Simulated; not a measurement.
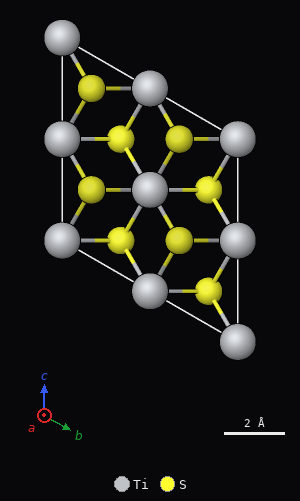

Starting frame of a dynamics run of a 12-atom cell of TiS2 (built on the measured structure type). Style: ball-and-stick. Shown: the reduced simulation cell, along the a axis. Bonds to atoms that aren't drawn are left out. Lengths and directions refer to the drawn axes.

All numbers below come from DFT, r2SCAN, plane waves, PAW.

The input:
```yaml
crystal:
  lattice:
    - [5.8961587158, -3.4108305092, 0.3697281176]
    - [5.8961587158, 3.4108305092, 0.3697281176]
    - [-0.3590130491, 0.0, 5.7303376496]
  atoms:
    - { symbol: Ti, position: [0.0, 0.0, 0.0] }
    - { symbol: S, position: [0.3333263071, 0.3333263071, 0.2447790112] }
    - { symbol: S, position: [0.1666736929, 0.1666736929, 0.7552209888] }
    - { symbol: Ti, position: [0.0, 0.5, 0.0] }
    - { symbol: S, position: [0.3333263071, 0.8333263071, 0.2447790112] }
    - { symbol: S, position: [0.1666736929, 0.6666736929, 0.7552209888] }
    - { symbol: Ti, position: [0.5, 0.0, 0.0] }
    - { symbol: S, position: [0.8333263071, 0.3333263071, 0.2447790112] }
    - { symbol: S, position: [0.6666736929, 0.1666736929, 0.7552209888] }
    - { symbol: Ti, position: [0.5, 0.5, 0.0] }
    - { symbol: S, position: [0.8333263071, 0.8333263071, 0.2447790112] }
    - { symbol: S, position: [0.6666736929, 0.6666736929, 0.7552209888] }
kpoints:
  mp_grid: { grid: [3, 3, 3] }
hamiltonian:
  xc: r2scan
scf:
  occupations: { method: fermi_dirac, width: 0.146 }
md:
  ensemble: nvt_langevin
  temperature: 1700
  timestep: 1.5
  n_steps: 40
  initial_velocities: maxwell_boltzmann
  seed: 2758
```

Launched with:
```bash
dft run input.yaml --threads 4 --pin off --max-ram 3686MiB --backend cpu --events-out ev --progress --plain --runs-dir out
```

**Predict how the run goes.**

The mean temperature in the second half is 1012 K (standard deviation 157 K). That is still far from the set 1700 K: the thermostat hasn't settled it within this run. The potential energy in the second half lies on average 133 meV per atom above the first frame. Root-mean-square distances from the starting positions over the second half, with the common drift of all atoms taken out: Ti 0.28 Å, S 0.23 Å. The run lasts only 60 fs, too short to tell vibration from diffusion.

Along the run (each row but the first and the last is the mean over the interval that it begins):

```
time (fs)  potential energy (meV/atom)  T (K)
      0.0                          0.0   1558
      9.0                         49.8   1179
     18.0                        104.5    760
     27.0                        131.0    786
     36.0                        129.9    936
     45.0                        130.9   1135
     54.0                        134.1   1234
```

The paths of the atoms, magnified 2 times:

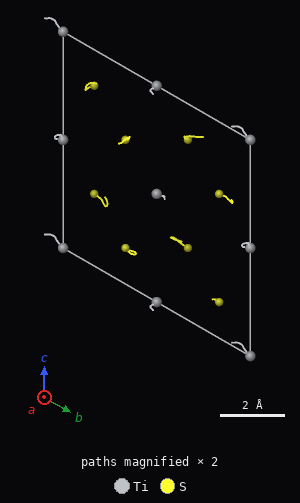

Limits of the set-up: without a dispersion correction the spacing of layers or molecules that only dispersion holds together is unreliable.

Timing: the r2SCAN dynamics run behind this (12 atoms in its input) took 4 min (wall time) on 4 threads of Intel Xeon 6975P-C (Granite Rapids), with a peak memory of 1.3 GiB. The host was shared with other jobs. The program was a development build.
